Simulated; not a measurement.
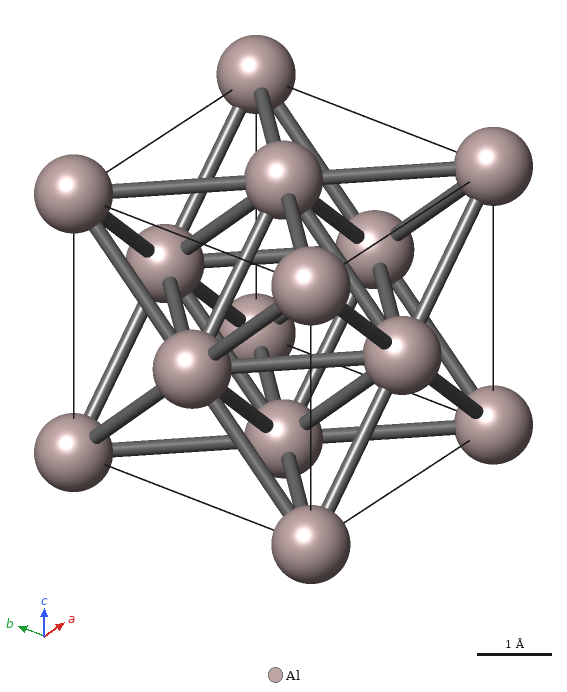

Reference structure: a symmetric starting cell of Al. The picture is a ball-and-stick view of the conventional cell (4 times the calculation's cell), seen from a free direction. Lengths and directions refer to the drawn axes.

These are results of DFT PBE, scalar-relativistic, plane waves, PAW, not measurements. Settings: plane-wave cutoff 420 eV; k-point mesh 16 × 16 × 16; occupations gaussian; smearing width 0.1 eV; no spin polarisation.

The variant: The cell is strained by −6.3 % along b and −0.3 % across it (volume −7.0 %), the atoms keeping their fractional coordinates. No relaxation follows. The starting cell wasn't computed here and needn't be at equilibrium, so the pressure needn't be due to the change alone.

Q: Predict the response.

A: Near-neighbour distances before and after: Al–Al 2.862 → 2.768 to 2.852 Å. The space group (tolerance 0.01 Å) goes from Fm-3m (No. 225) to I4/mmm (No. 139). The pressure is 6.5 GPa (not all of it need come from the change, since the unchanged cell can be under pressure at this level too). The principal stresses (compression positive) are 9.7 GPa along b and 4.9 GPa across it. All forces vanish by symmetry.

The changed structure in the same view:

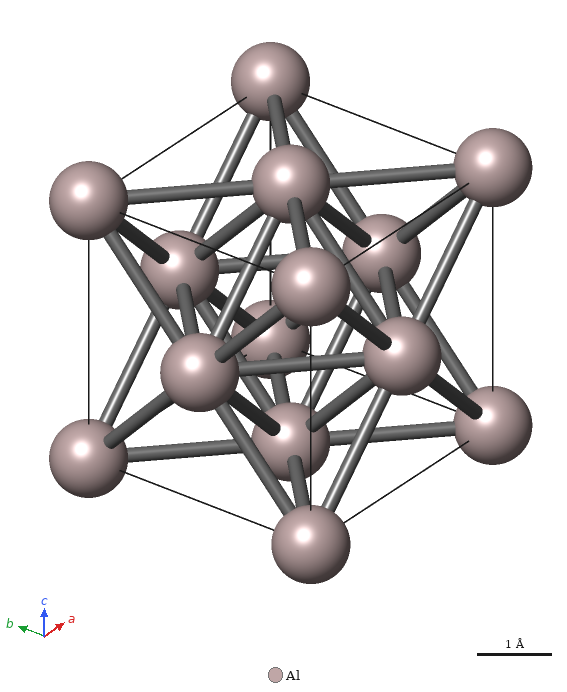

Run time: the PBE single point behind this took 1.5 s of wall time on one thread (processor not recorded). The program was a development build.
